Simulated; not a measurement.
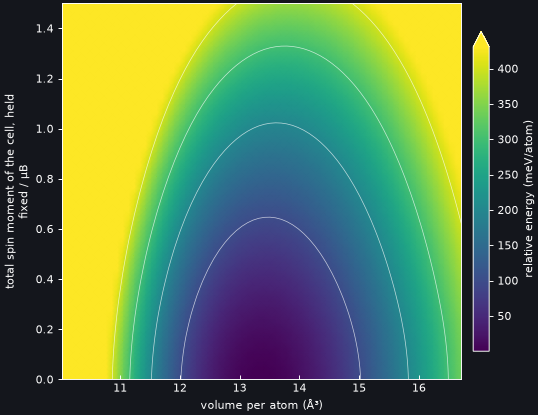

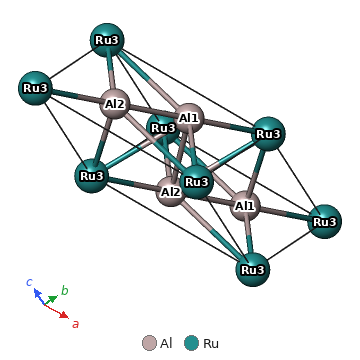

Energy landscape of Al2Ru (I4/mmm, No. 139; 3 atoms in the cell). 
- The energy is mapped over volume and a fixed ferromagnetic moment.
- First axis: volume per atom. Second axis: total spin moment of the cell, held fixed.
- Nothing is relaxed (shape and fractional coordinates fixed).
- The scan uses a 7 × 9 grid.
- Points are written as (first, second).
- Energies are in meV/atom, from the lowest grid point.
- The moment is held fixed and parallel; antiferromagnetic orders weren't tried.
- The calculation used DFT LDA, scalar-relativistic, plane waves, PAW. Settings: cutoff 420 eV, k-mesh 20×20×20, gaussian smearing 0.15 eV.

Drawn: a smooth colour map with a few white contour lines, one colour for all values above the top of the scale. Between grid points the surface is interpolated. The second picture is the structure at the lowest point.

Describe this landscape.

Answer. The lowest grid point is at (13.37 Å³, 0.000 μB). It lies on the edge of the map, which is a mirror line here (the non-magnetic state). The highest grid point, (10.02 Å³, 1.500 μB), lies 1360 meV/atom above the lowest.

Grid values (meV/atom):

```
second ↓, first →  10.02  11.14  12.25  13.37  14.48  15.59  16.71
            1.500   1360    783    488    374    378    459    588
            1.312   1250    686    403    300    313    402    539
            1.125   1153    601    329    235    256    352    495
            0.938   1068    527    263    177    205    307    456
            0.750    994    461    205    126    160    268    421
            0.562    930    404    154     81    121    233    391
            0.375    880    357    112     43     87    203    364
            0.188    844    323     80     14     61    180    343
            0.000    828    307     65      0     48    169    334
```

The whole map (63 points run) took 11 min on 4 threads of Intel(R) Xeon(R) Platinum 8488C (Sapphire Rapids), with other jobs on the host.

PAW datasets: the set soft_1.
